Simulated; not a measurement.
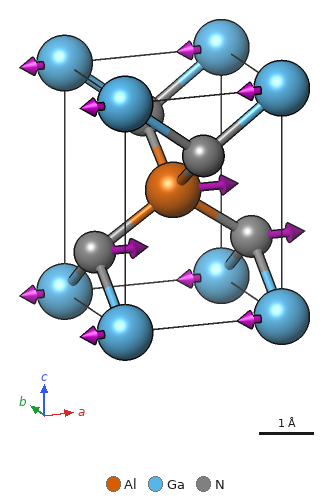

One vibrational mode of crystalline AlGaN2 at the zone centre. The purple arrows are the displacements of the atoms (eigenvector over the root of the mass), of arbitrary overall length and sign. Style: ball-and-stick. Shown: the cell of the calculation, slightly off an axis.

Theory: DFT PBE, scalar-relativistic, plane waves, PAW.

Input
```yaml
crystal:
  lattice:
    - [3.1683008958, 0.0, 0.0]
    - [0.0, 3.1683008958, 0.0]
    - [0.0, 0.0, 4.4630332242]
  atoms:
    - { symbol: Al, position: [0.5, 0.5, 0.5] }
    - { symbol: Ga, position: [0.0, 0.0, 0.0] }
    - { symbol: "N", position: [0.5, 0.0, 0.7382725787] }
    - { symbol: "N", position: [0.0, 0.5, 0.2617274213] }
basis:
  ecutwfc: 420
kpoints:
  mp_grid: { grid: [8, 8, 6] }
hamiltonian:
  xc: pbe
scf:
  occupations: { method: fixed }
output:
  eigenvalues: true
phonons:
  method: dfpt
  dielectric: true
  rigid_motions: translations
  eigenvectors: true
  qmesh: [2, 2, 2]
  temperatures: { t_max: 1000, t_step: 100 }
  qpath:
    path:
      - [[0.0, 0.0, 0.0], [0.0, 0.5, 0.0], [0.5, 0.5, 0.0], [0.0, 0.0, 0.0], [0.0, 0.0, 0.5], [0.0, 0.5, 0.5], [0.5, 0.5, 0.5], [0.0, 0.0, 0.5]]
      - [[0.0, 0.5, 0.0], [0.0, 0.5, 0.5]]
      - [[0.5, 0.5, 0.0], [0.5, 0.5, 0.5]]
    npoints: 8
```

Launched with:
```bash
dft run input.yaml --threads 1 --pin off --max-ram 2560MiB --backend cpu --events-out ev --progress --plain --runs-dir out
```

Frequencies are those without the non-analytic (LO–TO) term.

> Give the symmetry, activity and frequency of this mode.

This is the E mode (doubly degenerate; one member of the set is drawn) at 250 cm⁻¹, the lowest optical level, infrared- and Raman-active by symmetry. All motion is along a; it mainly bends the Al–N, Ga–N bonds; the kinetic energy is shared as Al 47 %, Ga 36 %, N 17 %. Its infrared intensity is 0.62 (D/Å)²/amu for the set.

Run time: the PBE phonon run behind this needed 3.8 min on one thread of Intel Xeon 6975P-C (Granite Rapids), with a peak memory of 0.95 GiB. The host was shared with other jobs. The program was a development build.
